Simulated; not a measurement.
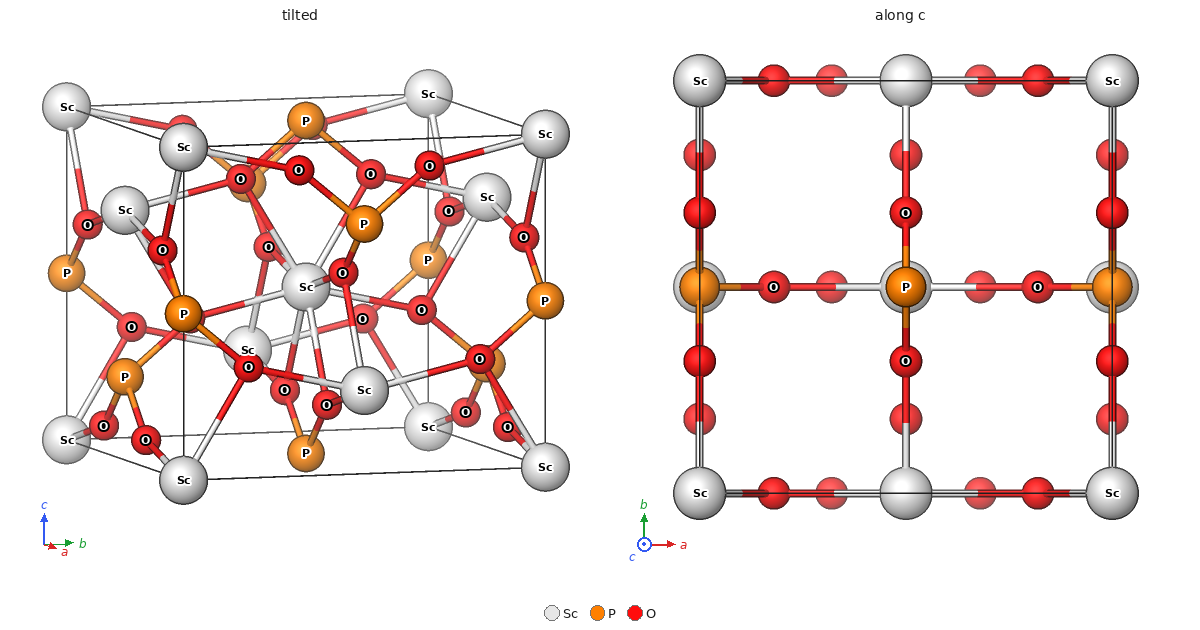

Shown here is a ball-and-stick view of the crystal, taken slightly off an axis and along the c axis. Atoms at the boundary of the conventional unit cell (the box) are drawn once for each face, edge or corner they touch. Cell: a = 6.68 Å, b = 6.68 Å, c = 5.88 Å, α = 90.00°, β = 90.00°, γ = 90.00°.

Where the cell comes from: a structure as deposited in the Crystallography Open Database, scaled to 104.0 % of the listed volume. No relaxation was applied. The program was used for an electronic-structure calculation on it.

### Characterise what is shown.

This is ScPO4. Space group I4_1/amd (No. 141), lattice body-centred tetragonal. One cell contains 4 Sc, 4 P, 16 O, 24 atoms in all. The coordination shell of Sc holds eight O at about 2.2 to 2.3 Å. Each P atom is coordinated by four O in a distorted tetrahedral arrangement at about 1.6 Å. About every O there are two Sc and one P (about 2.2 to 2.3 Å to Sc, 1.6 Å to P). The bonds build a three-dimensional framework.

The numbers come from DFT, PAW plane waves, r2SCAN, using an energy cutoff of 500 eV, k-points about 0.24 Å⁻¹ apart, Fermi-Dirac smearing of 0.1 eV, no spin polarisation.

### Predict the gap.

An insulator at this level, with a gap of 4.98 eV on the k-mesh.

### Give the Bader charge of each element.

Sc +2.22 e; P +3.85 e; O -1.52 e.

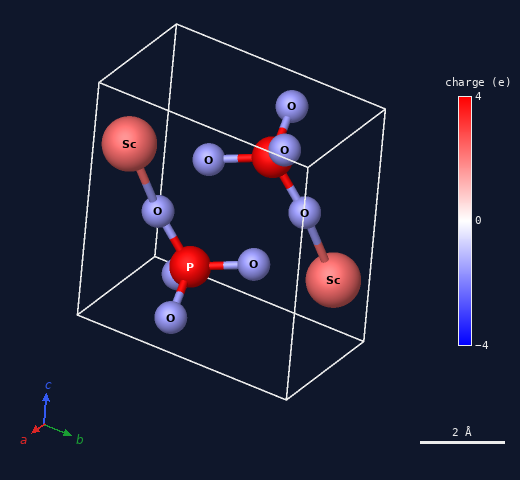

The atoms coloured by those charges. The run's cell of 12 atoms is drawn, so axes and origin can differ from the first picture.

### Does this geometry sit at a stationary point of the energy?

No. The largest force is 0.59 eV/Å, on O. The pressure is -8.5 GPa, so the cell would contract.

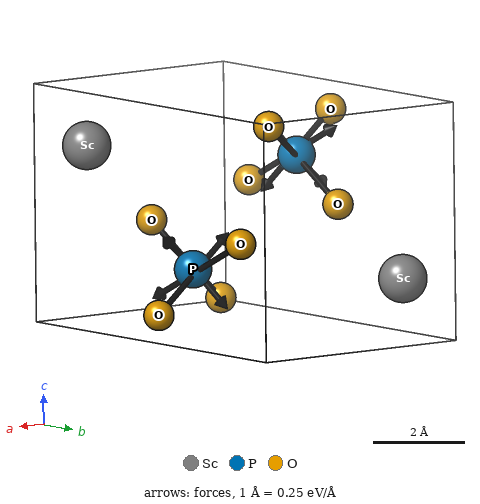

The forces as arrows. The run's cell of 12 atoms is drawn, so axes and origin can differ from the first picture.

The run behind this (12 atoms in its input) took 2.6 min of wall time on one thread (processor not recorded). The program was a development build.
